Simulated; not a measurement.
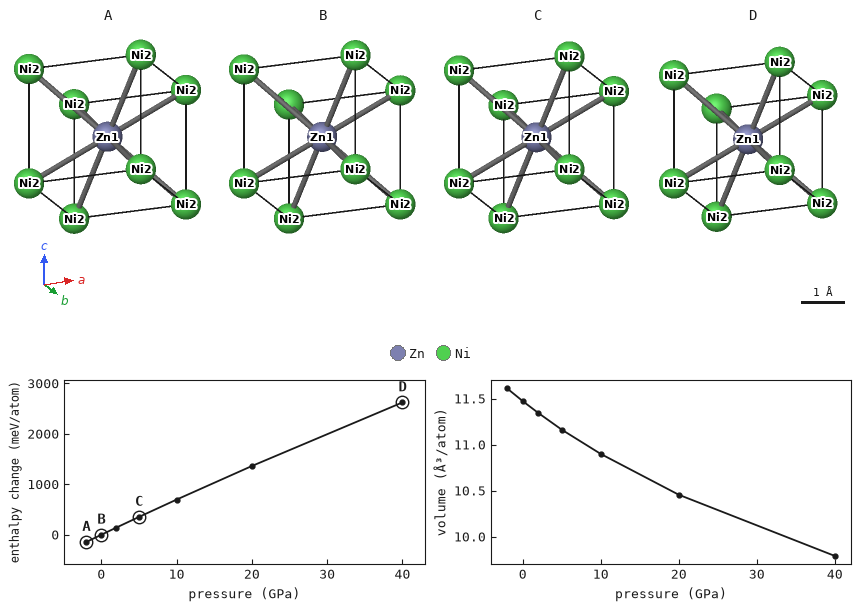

Members of a series of calculations on solid ZnNi (set up in Pm-3m), marked on the first curve. The picture is a ball-and-stick view of the cell of the calculation, seen from a free direction.

Level of theory: DFT PBEsol, scalar-relativistic, plane waves, PAW. Set-up: plane-wave cutoff 420 eV; occupations gaussian; smearing width 0.1 eV; no spin polarisation. The k-mesh is chosen for each cell (14×14×14, 16×16×16).

### How does the crystal respond to pressure?

The structure is relaxed at several pressures. A (pressure −2.0 GPa): enthalpy change −144 meV/atom, volume 11.61 Å³ per atom. B (pressure 0.0 GPa): enthalpy change 0.0 meV/atom, volume 11.47 Å³ per atom. C (pressure 5.0 GPa): enthalpy change 353 meV/atom, volume 11.16 Å³ per atom. D (pressure 40.0 GPa): enthalpy change 2624 meV/atom, volume 9.79 Å³ per atom. The rest compares A with D. The drawn cell changes as follows: a = b = c 2.853 → 2.695 Å (−5.5 %); the volume changes by −15.7 %. Among the bonded contacts that change: Ni–Zn 2.471 → 2.334 Å.

Limits of the set-up: an element that often carries a moment was run without spin polarisation.

Time and hardware: 7 of the runs behind this (inputs of 2 atoms) needed 6.1 to 16 s of wall time each (median 12 s), on one thread of Arm Neoverse V2. Of these: PBEsol cell relaxation, 6.1 s. The hosts were shared, and the program was a development build.
